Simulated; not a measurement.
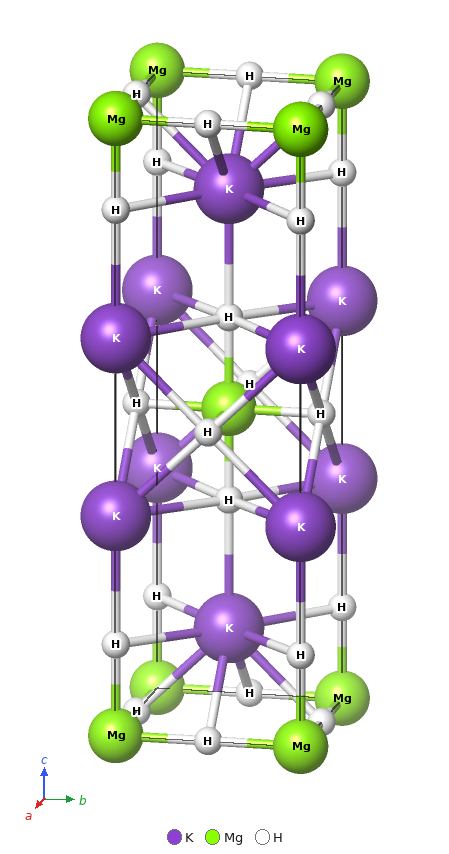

Structure drawing (ball-and-stick), viewed slightly off an axis. Lines trace the edges of the conventional unit cell.

K₂MgH₄, space group I4/mmm (No. 139), a = 4.011 Å, b = 4.011 Å, c = 13.533 Å, α = 90.00°, β = 90.00°, γ = 90.00°. The structure comes from a structure as deposited in the Crystallography Open Database. Earlier steps of the study may have refined or changed the cell and positions. The program was used for an electronic-structure calculation on it.

This one geometry was computed with an electronic-structure code (DFT, plane waves, PAW) at four levels of theory: HSE06, PBE0, r2SCAN and PBE. It was relaxed beforehand with r2SCAN.

### How does the band gap change with the level of theory?

PBE: a gap of 3.50 eV, indirect; r2SCAN: a gap of 4.03 eV, indirect; HSE06: a gap of 4.51 eV, indirect; PBE0: a gap of 5.23 eV, indirect.

### Collect the results in a table.

| level | cutoff (eV) | k-mesh of the run's cell | gap (eV) | pressure (GPa) |
| --- | --- | --- | --- | --- |
| HSE06 | 420 | 6×6×6 | 4.51 | 0.2 |
| PBE0 | 420 | 6×6×6 | 5.23 | 0.2 |
| r2SCAN | 500 | 10×10×10 | 4.03 | 0.0 |
| PBE | 420 | 10×10×10 | 3.50 | 0.6 |

Gaps are taken on the k-mesh, the band path or extra points of each run.

Time and hardware: 4 timed runs behind this (inputs of 7 atoms) needed 8 s to 3.5 min of wall time each, on 2 threads of AMD EPYC 7R13 (Zen 3), plus one NVIDIA H100 GPU for 2 of the runs. Among them: PBE band structure, 8 s on 2 threads; PBE0 single point, 3.5 min on one NVIDIA H100 GPU, with 2 threads. This isn't a like-for-like benchmark. The hosts were shared with other jobs. The program was a development build.
